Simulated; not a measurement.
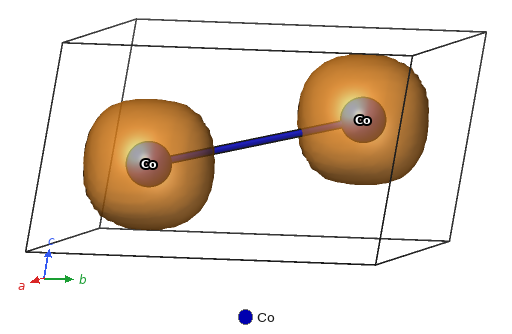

Figure 1: Co. Isosurface of the magnetisation density (up minus down) at +0.2 e/Å³ (orange), seen slightly off an axis. Sticks mark near contacts.

Space group P2₁/m; a point of a scan over the structure, not its minimum; a cell that goes back to a database of computed crystals (as listed there, or changed since), not necessarily the ambient phase; not relaxed (largest force 0.8 eV/Å); computed pressure about 3 GPa in this cell; the SCF solution may not be the lowest one; PAW files of the earlier set (soft_1); spin-polarised.

Method: DFT LDA, scalar-relativistic, plane waves, PAW.

The density is the valence pseudo-density of a PAW calculation; it isn't the true density close to the nuclei.

```
Co
1.0
     1.21438   -2.10337    0.00000
     0.00000    0.00000    3.91775
    -2.42876    0.00000    0.00000
Co
2
Cartesian
  -0.1080 -1.5102 0.9794
  -1.1064 -0.5931 2.9383
```

> Where is the spin, and how is it ordered?

The largest spin moments sit on Co: +1.6 μB (×2) in one cell of 2 atoms: parallel main moments (a ferromagnetic arrangement) in this solution. The cell of the calculation (2 atoms) carries 3.1 μB of net spin moment.

The LDA single point behind this (2 atoms in its input) took 2.5 min of wall time on 2 threads of Arm Neoverse N1, with a peak memory of 1.5 GiB. Command: `dft run input.yaml --threads 2 --pin off --max-ram 4096MiB --backend cpu --events-out ev --progress --plain --runs-dir out`. The host was shared, and the program was a development build.
